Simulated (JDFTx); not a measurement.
# Run report: C, wannier calculation

System: C (P6₃/mmc, 4 atoms in the cell).
Method: Kohn-Sham DFT of a periodic cell, PBE, PseudoDojo-SR-PBE-0.5-standard, no spin polarisation (JDFTx 1.7.0 (patched build)).

The structure derives from an entry of the Crystallography Open Database.

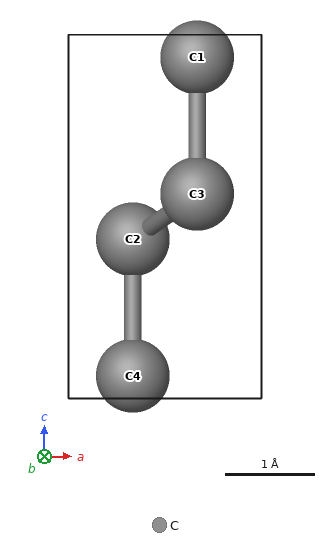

*The input geometry (ball-and-stick view of the cell of the calculation, along the b axis; atoms are numbered from 1 in the order of the input).*

## Results in brief

- outcome: converged
- space group (tolerance 0.01 Å): P6₃/mmc (194)
- hardware: 1 thread of Arm Neoverse V1, 24 GiB of memory available, shared host
- wall time: 0.65 s
- peak memory: 0.06 GiB

## Remarks

Points of doubt noted for this run: coarse mesh; may be a local minimum. The k-point mesh may be coarse for a cell of this size, so the results may not be converged.

## Input
```
lattice \
    2.5221000000    -1.2610500000     0.0000000000 \
    0.0000000000     2.1842026709     0.0000000000 \
    0.0000000000     0.0000000000     4.1186000000
latt-scale 1.889726124626 1.889726124626 1.889726124626
coords-type Lattice
ion C      0.6666666667     0.3333333333     0.9375000000 1
ion C      0.3333333333     0.6666666667     0.4375000000 1
ion C      0.6666666667     0.3333333333     0.5625000000 1
ion C      0.3333333333     0.6666666667     0.0625000000 1

ion-species pseudo/C.upf
elec-cutoff 41 328
elec-ex-corr gga-PBE
kpoint-folding 5 5 3
elec-smearing Fermi 0.0018374661
elec-n-bands 14
forces-output-coords Cartesian

wannier-initial-state run.$VAR
wannier-dump-name wannier.$VAR
wannier localizationMeasure FiniteDifference bStart 0 saveWfnsRealSpace no
wannier-minimize nIterations 1000 energyDiffThreshold 1e-6
wannier-center Gaussian 0.8666 0.4219 1.0095 1.2
wannier-center Gaussian 0.5097 0.7379 0.5198 1.2
wannier-center Gaussian 0.8333 0.4771 0.6595 1.2
wannier-center Gaussian 0.5135 0.7793 0.1099 1.2
wannier-center Gaussian 0.6678 0.2661 0.8822 1.2
wannier-center Gaussian 0.3434 0.5708 0.3915 1.2
wannier-center Gaussian 0.7723 0.1923 0.4672 1.2
wannier-center Gaussian 0.3734 0.5453 0.0039 1.2
```

Launch command:
```bash
wannier -c 1 -i wannier.in -o wannier.out
```

## Output
```
*************** JDFTx 1.7.0 (patched build) ***************

Input parsed successfully to the following command list (including defaults):
[... the input with its defaults ...]

---------- Setting up symmetries ----------

Found 24 point-group symmetries of the bravais lattice
Found 24 space-group symmetries with basis
Applied RMS atom displacement 2.7517e-10 bohrs to make symmetries exact.

---------- Initializing the Grid ----------
R =
[      4.76608     -2.38304            0  ]
[            0      4.12754            0  ]
[            0            0      7.78303  ]
unit cell volume = 153.109
G =
[    1.31831   0.761129         -0  ]
[          0    1.52226          0  ]
[          0         -0   0.807293  ]
Minimum fftbox size, Smin = [  40  40  64  ]
Chosen fftbox size, S = [  40  40  64  ]

---------- Initializing tighter grid for wavefunction operations ----------
R =
[      4.76608     -2.38304            0  ]
[            0      4.12754            0  ]
[            0            0      7.78303  ]
unit cell volume = 153.109
G =
[    1.31831   0.761129         -0  ]
[          0    1.52226          0  ]
[          0         -0   0.807293  ]
Minimum fftbox size, Smin = [  28  28  48  ]
Chosen fftbox size, S = [  28  28  48  ]

---------- Exchange Correlation functional ----------
Initalized PBE GGA exchange.
Initalized PBE GGA correlation.

---------- Setting up pseudopotentials ----------
Width of ionic core gaussian charges (only for fluid interactions / plotting) set to 0

Reading pseudopotential file 'pseudo/C.upf':
  'C' pseudopotential, 'PBE' functional
  Generated using ONCVPSP code by D. R. Hamann
  4 valence electrons, 2 orbitals, 4 projectors, 1001 radial grid points, with lMax = 1
    2S    l: 0   occupation:  2.0   eigenvalue: -0.505335
    2P    l: 1   occupation:  2.0   eigenvalue: -0.194238
  Core radius for overlap checks: 1.21 bohrs.

Initialized 1 species with 4 total atoms.

Folded 1 k-points by 5x5x3 to 75 k-points.

---------- Setting up k-points, bands, fillings ----------
Reduced to 10 k-points under symmetry.
Computing the number of bands and number of electrons
Reading initial fillings from 'run.fillings'.
nElectrons:  16.000000   nBands: 14   nStates: 10

----- Setting up reduced wavefunction bases (one per k-point) -----
average nbasis = 1919.453 , ideal nbasis = 1919.867

---------- Setting up ewald sum ----------
Optimum gaussian width for ewald sums = 1.693950 bohr.
Real space sum over 1089 unit cells with max indices [  5  5  4  ]
Reciprocal space sum over 2873 terms with max indices [  6  6  8  ]

---------- Allocating electronic variables ----------
Reading eigenvalues from 'run.eigenvals'.
Initializing wave functions:  reading from 'run.wfns'

----- Initializing Supercell corresponding to k-point mesh -----
Lattice vector linear combinations in supercell:
[   5   0   0  ]
[   0   5   0  ]
[   0   0   3  ]
Supercell lattice vectors:
[  23.8304  -11.9152  0  ]
[  0  20.6377  0  ]
[  0  0  23.3491  ]

---------- Initializing Wannier Function solver ----------

---------- Initializing supercell grid for Wannier functions ----------
Setting up finite difference formula on k-mesh ... found a 8 neighbour formula.
nbasis = 2875 for k = [   0.000   0.000   0.000  ]

Computing initial overlaps ... done.
WannierMinimize: Iter:   0  Omega:  5.542621826240939e+01  |grad|_K:  3.668e+00
WannierMinimize: Iter:   1  Omega:  4.600930440120845e+01  |grad|_K:  2.892e+00  alpha:  1.000e+00  linmin: -4.365e-01
WannierMinimize: Iter:   2  Omega:  4.032823520021417e+01  |grad|_K:  3.781e+00  alpha:  1.000e+00  linmin:  1.786e-01
WannierMinimize: Iter:   3  Omega:  3.441063267499874e+01  |grad|_K:  2.799e+00  alpha:  1.000e+00  linmin: -5.062e-01
WannierMinimize: Iter:   4  Omega:  2.949998006758769e+01  |grad|_K:  3.246e+00  alpha:  1.000e+00  linmin:  2.330e-01
WannierMinimize: Iter:   5  Omega:  2.658521325211526e+01  |grad|_K:  1.983e+00  alpha:  1.000e+00  linmin: -9.497e-02
WannierMinimize: Iter:   6  Omega:  2.486972137433280e+01  |grad|_K:  1.369e+00  alpha:  1.000e+00  linmin: -2.171e-01
WannierMinimize: Iter:   7  Omega:  2.369900521338644e+01  |grad|_K:  1.164e+00  alpha:  1.000e+00  linmin: -2.416e-01
WannierMinimize: Iter:   8  Omega:  2.264833280984327e+01  |grad|_K:  1.102e+00  alpha:  1.000e+00  linmin: -1.828e-01
WannierMinimize: Iter:   9  Omega:  2.189524756134206e+01  |grad|_K:  1.530e+00  alpha:  1.000e+00  linmin:  1.322e-01
[... 11 further cycles ...]
WannierMinimize: Iter:  21  Omega:  2.063753532078153e+01  |grad|_K:  1.657e-02  alpha:  1.000e+00  linmin: -1.000e-01
WannierMinimize: Iter:  22  Omega:  2.063739411952015e+01  |grad|_K:  1.107e-02  alpha:  1.000e+00  linmin: -3.894e-01
WannierMinimize: Iter:  23  Omega:  2.063727625022920e+01  |grad|_K:  1.038e-02  alpha:  1.000e+00  linmin: -1.342e-01
WannierMinimize: Iter:  24  Omega:  2.063721901450031e+01  |grad|_K:  9.316e-03  alpha:  1.000e+00  linmin:  7.110e-03
WannierMinimize: Iter:  25  Omega:  2.063719551179951e+01  |grad|_K:  3.792e-03  alpha:  1.000e+00  linmin: -1.215e-02
WannierMinimize: Iter:  26  Omega:  2.063719085863727e+01  |grad|_K:  1.609e-03  alpha:  1.000e+00  linmin: -2.978e-01
WannierMinimize: Iter:  27  Omega:  2.063718953996049e+01  |grad|_K:  1.218e-03  alpha:  1.000e+00  linmin: -5.411e-01
WannierMinimize: Iter:  28  Omega:  2.063718832245608e+01  |grad|_K:  1.289e-03  alpha:  1.000e+00  linmin:  6.213e-02
WannierMinimize: Iter:  29  Omega:  2.063718787601901e+01  |grad|_K:  1.017e-03  alpha:  1.000e+00  linmin:  2.386e-01
WannierMinimize: Iter:  30  Omega:  2.063718764113398e+01  |grad|_K:  5.164e-04  alpha:  1.000e+00  linmin: -7.494e-01
WannierMinimize: Converged (|Delta Omega|<1.000000e-06 for 2 iters).

Optimum spread:
	Omega:  2.063718764113398e+01
	OmegaI: 1.806743566125766e+01

Centers in lattice coords:
	[ 1 0.499993 0.999997 ] spread: 2.55893 bohr^2
	[ 0.499989 0.499992 0.499997 ] spread: 2.55899 bohr^2
	[ 1 0.500007 0.500004 ] spread: 2.55877 bohr^2
	[ 0.499999 1 -9.40956e-07 ] spread: 2.55881 bohr^2
	[ 0.666666 0.33334 0.749999 ] spread: 2.64203 bohr^2
	[ 0.333325 0.666657 0.25 ] spread: 2.64193 bohr^2
	[ 0.500015 9.77294e-07 0.500002 ] spread: 2.55885 bohr^2
	[ 0.500004 0.500005 3.84906e-06 ] spread: 2.55888 bohr^2
Dumping 'wannier.mlwfH' ... done. Relative discarded imaginary part: 6.407065e-09
Done!
```
